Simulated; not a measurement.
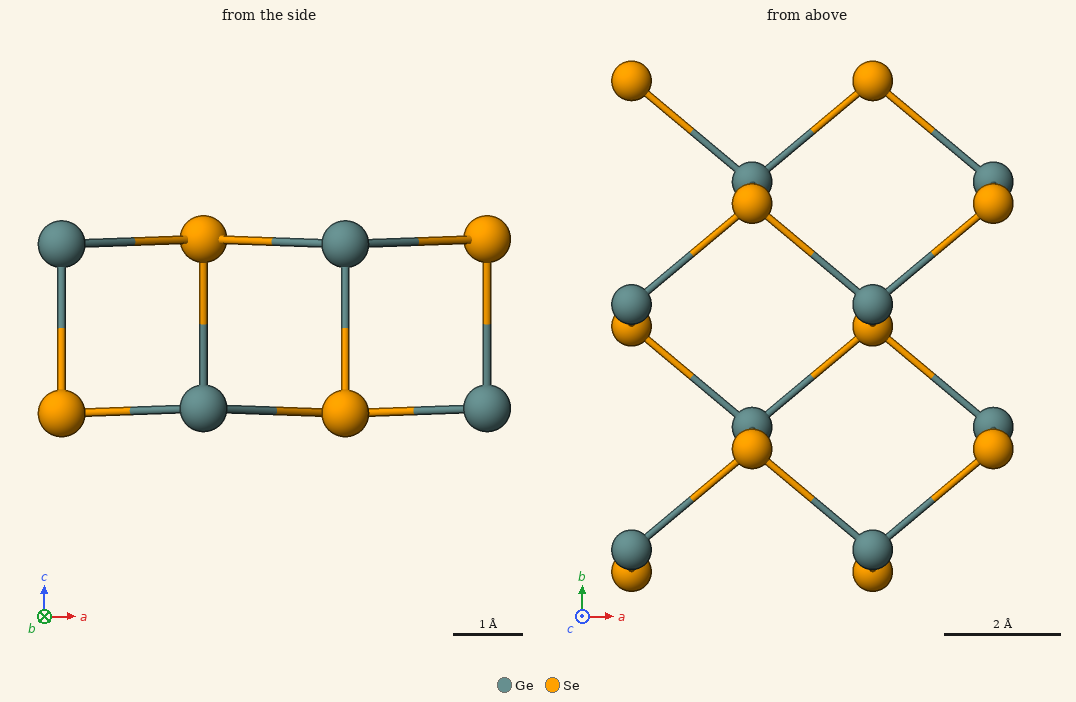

A ball-and-stick picture of a periodic sheet, seen from the side and from above. The surface normal points up in side views; the vacuum is left out. 2×2 cells are drawn in the plane, with atoms at the edges repeated.

The cell holds 2 Ge, 2 Se.

> What is exposed at the top and at the bottom?

The top face ends in Ge and Se, the bottom face in Ge and Se. The two faces are alike.

> Read the thickness off the scale bar.

About 2.6 Å from the lowest to the highest atom.

> Count the planes and say what each contains, starting at the top.

Two planes: GeSe / GeSe.

> Describe the coordination and connectivity.

The neighbours of Ge are three Se in a trigonal pyramidal arrangement at about 2.5 to 2.7 Å. The coordination shell of Se holds three Ge in a trigonal pyramidal arrangement at about 2.5 to 2.7 Å. The contacts within bonding distance build GeSe layers parallel to the surface.

The model was built from a structure based on an entry of the Crystallography Open Database, from which a slab or single sheet was cut. The cell was then strained or its atoms displaced on purpose. The atoms were relaxed in a fixed cell with DFT PBE+D3(BJ), scalar-relativistic, plane waves, PAW.

The PBE+D3(BJ) relaxation behind this (4 atoms in its input) needed 1.7 min on 2 threads of Intel Xeon Platinum 8259CL (Skylake/Cascade Lake), with a peak memory of 0.93 GiB. Command: `dft run input.yaml --threads 2 --pin off --max-ram 5120MiB --backend cpu --events-out ev --progress --plain --runs-dir out`. The host was shared, so the time is rough. The program was a development build.
